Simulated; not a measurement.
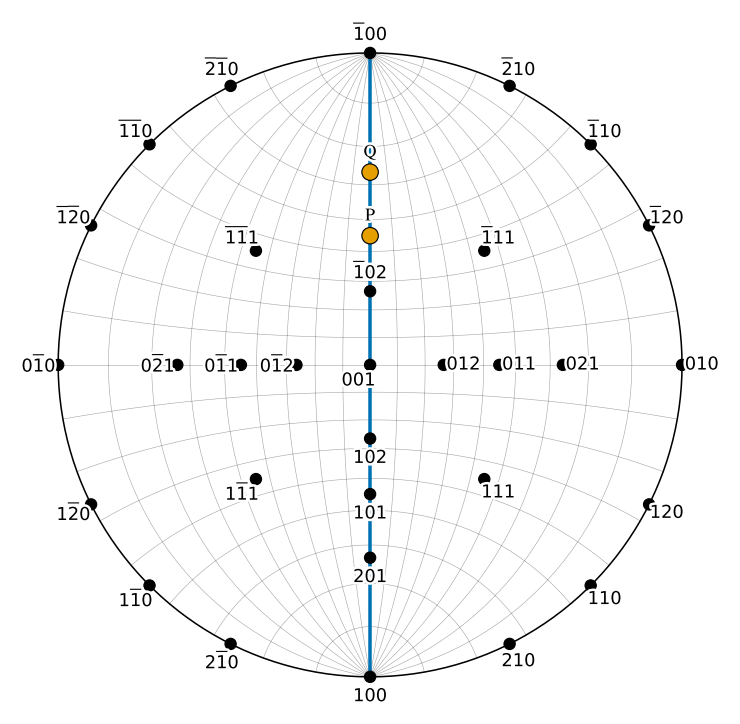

For HBr, a calculation's input that goes back to an entry of the Crystallography Open Database (an earlier step may have relaxed or displaced it): stereographic projection of plane normals (upper hemisphere) centred on (0 0 1). All values are computed from the atomic coordinates in the standard setting (tolerance 0.002 Å).

a = 4.820 Å, b = 4.820 Å, c = 4.820 Å, α = 90.00°, β = 90.00°, γ = 90.00°.

> Index the poles marked P, Q.

P is (−1 0 1), 45.0° from the centre; Q is (−2 0 1), 63.4° from the centre.

> Which zone does the coloured great circle trace?

The zone [0 1 0]: its poles satisfy k = 0.

> What is the angle between the normals of (0 −2 1) and (1 −1 1), and what are their d_hkl = 1/|g|?

39.2°; d = 2.156 Å and 2.783 Å.

Cost: the HSE06 single point behind this (2 atoms in its input) took 2 s (wall time) on 4 threads of Arm Neoverse V1. The host was shared, and the program was a development build.
